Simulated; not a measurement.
System: HgF₂, space group Fm-3m (No. 225).

Structure:
```
CELL_PARAMETERS angstrom
0.00000 2.77000 2.77000
2.77000 0.00000 2.77000
2.77000 2.77000 0.00000
ATOMIC_POSITIONS crystal
Hg 0.00000 0.00000 0.00000
F 0.25000 0.25000 0.25000
F 0.75000 0.75000 0.75000
```

Calculation: all atoms of one element of a crystal moved along a line, all else fixed, by plane-wave density functional theory with PAW datasets, free energies less that of the undisturbed cell; scalar-relativistic. Level: r2SCAN, no spin polarisation.

- wave cutoff: 500 eV
- k mesh: 8×8×8
- occupations: Gaussian
- smearing width: 0.05 eV
- k shift: (0, 0, 0) (mesh steps)
- start: as given
- moved element: Hg
- direction: (0.5774, −0.5774, −0.5774) (Cartesian unit vector)

The points at displacement −0.375, −0.125, 0.25 and 0.5 follow from computed ones by symmetry.

Describe the result: the energy change and force along the direction (sum over moved atoms) against displacement. The displacement takes the values −0.5000, −0.3750, −0.2500, −0.1250, 0.0000, 0.0625, 0.1250, 0.1875, 0.2500, 0.3125, 0.3750, 0.4375, 0.5000 Å.

The energy rises on both sides of the starting structure, which is therefore the lowest of these points. The energy change is 0.9534 eV/cell at displacement −0.5000 Å and 0.9534 eV/cell at 0.5000 Å; the lowest computed point is at displacement 0.0000 Å (0.0000 eV/cell). The force along the direction (sum over moved atoms) falls from 5.7 eV/Å at displacement −0.5000 Å to −5.7 eV/Å at 0.5000 Å, and changes sign near 0.00 Å. The harmonic force constant k (E = k x²/2 near the start) is 4.43 eV/Å².

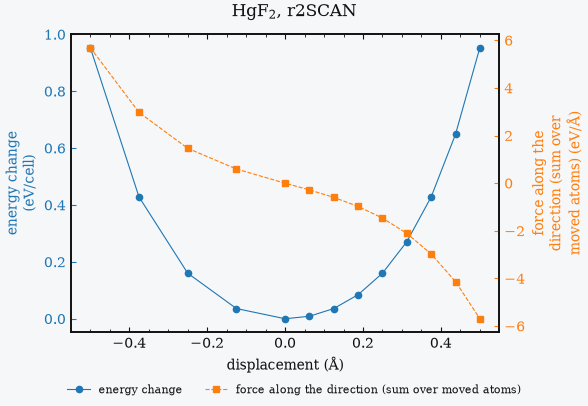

Note: reference crystal is not relaxed.

Run times: 9 of the runs behind this (r2SCAN single point; inputs of 3 atoms) took 5.5 to 18 s of wall time each (median 15 s), on one thread of Arm Neoverse V1. Launch command: `dft run input.yaml --threads 1 --pin off --max-ram 2560MiB --backend cpu --events-out ev --progress --plain --runs-dir out`. The hosts were shared, and the program was a development build.
